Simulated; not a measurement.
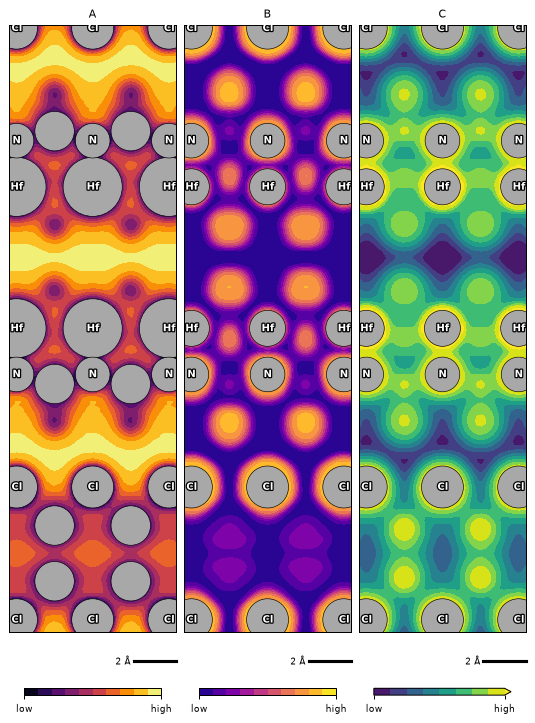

HfNCl: 3 fields on the (010) plane of the conventional cell, with unlabelled colour scales. Grey discs cover the atomic cores.

Space group R-3m; a cell that goes back to a database of computed crystals (as listed there, or changed since), not necessarily the ambient phase; started from the database structure prototype, which need not be the ambient phase.

Computed with DFT, PBE0, plane waves, PAW.

```
Hf N Cl
1.0
     3.56515    0.00000    0.00000
    -1.78258    3.08751    0.00000
     0.00000    0.00000   27.67677
Hf N Cl
6 6 6
Direct
  0.66667 0.33333 0.21372
  0.33333 0.66667 0.54705
  0.00000 0.00000 0.88039
  0.00000 0.00000 0.11961
  0.66667 0.33333 0.45295
  0.33333 0.66667 0.78628
  0.66667 0.33333 0.13577
  0.33333 0.66667 0.46910
  0.00000 0.00000 0.80244
  0.00000 0.00000 0.19756
  0.66667 0.33333 0.53090
  0.33333 0.66667 0.86423
  0.33333 0.66667 0.27885
  0.00000 0.00000 0.61218
  0.66667 0.33333 0.94551
  0.33333 0.66667 0.05449
  0.00000 0.00000 0.38782
  0.66667 0.33333 0.72115
```

The panels show electron localisation function, electrostatic potential energy of an electron and valence pseudo-density in some order. Assign them.

Panel A: electrostatic potential energy of an electron (low next to the atoms, rising into the space between them). Panel B: electron localisation function. Panel C: valence pseudo-density.

Time and hardware: the PBE0 single point behind this (6 atoms in its input) needed 5.4 min of wall time on 4 threads of Arm Neoverse V1, with a peak memory of 4.7 GiB. The command was `dft run input.yaml --threads 4 --pin off --max-ram 5529MiB --backend cpu --events-out ev --progress --plain --runs-dir out`. The host was shared, so the time is rough. The program was a development build.
